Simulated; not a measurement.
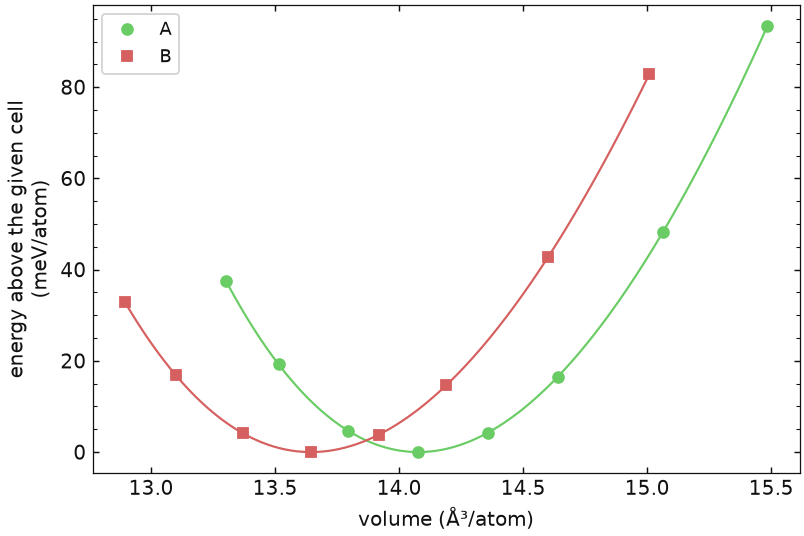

The figure compares two calculations of the energy against volume, each curve from its own zero. The first is for ThB₂Ru₃, space group P6/mmm (No. 191).

The cell holds 6 atoms.

Method: plane-wave density functional theory, PAW datasets, Gaussian smearing 0.05 eV: equation of state, the given cell scaled in volume with shape and atoms relaxed at each volume (as far as symmetry leaves them free); third-order Birch-Murnaghan fit. Level: PBE, no spin polarisation.

- PAW set: soft_2
- wave cutoff: 420 eV
- k mesh: 6×6×10

In the second, Ru is replaced by Ir on all its sites, which gives ThB₂Ir₃ in the same structure.

Question: Which of A and B is the second calculation, and what did the change do?

Answer: A. The equilibrium volume rises from 13.64 to 14.08 Å³/atom (+3.2 %) and the bulk modulus rises from 231 to 253 GPa (+10 %).

V0 and the bulk modulus come from third-order Birch–Murnaghan fits.

Wall times with 6 atoms in the input, where recorded: PBE fixed-volume relaxation (14 runs), 5.2 to 9.7 s each; PBE single point (2 runs), 20 to 23 s each. They ran on 4 threads of Arm Neoverse V1 or Arm Neoverse V2. This isn't a like-for-like benchmark. The hosts were shared, so the times are rough. The program was a development build.
